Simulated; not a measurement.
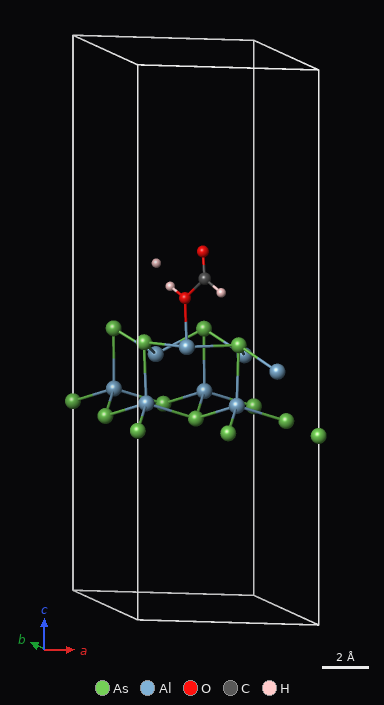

Shown here is a ball-and-stick view of the crystal, taken from the side at a slight tilt. The outline marks the simulation cell. A few atoms beyond the faces are included.

Al₈As₈H₂CO₂, a = 8.01 Å, b = 8.01 Å, c = 24.62 Å, α = 90.00°, β = 90.00°, γ = 120.00°.

The calculation used an electronic-structure code, DFT PBE+D3(BJ), scalar-relativistic, plane waves, PAW, with plane waves up to 420 eV, k-point mesh 2×2×1, Gaussian smearing of 0.05 eV, no spin polarisation.

Is the electronic structure metallic or gapped?

Answer. A semiconductor at this level, with a gap of 0.52 eV on the k-mesh (the true edges may lie between mesh points, so the gap can be somewhat smaller).

Provenance: a structure based on an entry of the Crystallography Open Database, from which, or from its relaxed cell, a slab was cut and an adsorbate added. The atoms were relaxed in a fixed cell with DFT PBE+D3(BJ), scalar-relativistic, plane waves, PAW, but for eight held in place.

Run time: the PBE+D3(BJ) relaxation behind this (21 atoms in its input) took 8.1 min of wall time on 4 threads of Arm Neoverse V1, with a peak memory of 3 GiB. The host was shared, and the program was a development build.
